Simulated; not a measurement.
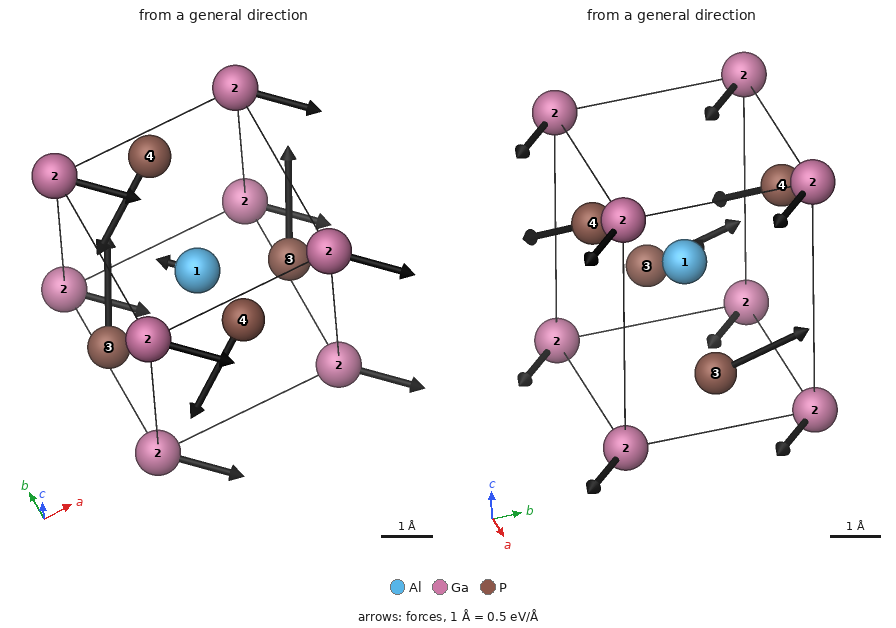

An orthographic spheres-only view of the structure, from two general directions. The edges of the simulation cell are marked. The arrows are the computed forces on the atoms.

System: AlGaP$_{2}$. Electronic-structure method: DFT PBEsol, scalar-relativistic, plane waves, PAW. Parameters: 420 eV cutoff, k-point mesh 8×8×6, Gaussian smearing of 0.02 eV, no spin polarisation.

Are the forces small enough to call this converged?

No. The atoms still feel forces of up to about 0.94 eV/Å, far above a usual threshold of 0.01 to 0.03 eV/Å.

Identify the atom with the maximum force.

P3 and P4, about 0.94 eV/Å.

It goes back to a structure listed in the Materials Project. The cell was then strained or its atoms displaced on purpose. The program was used for an electronic-structure calculation on it.

Time and hardware: the PBEsol single point behind this (4 atoms in its input) took 35 s of wall time on one thread of Arm Neoverse N1. The host was shared with other jobs. The program was a development build.
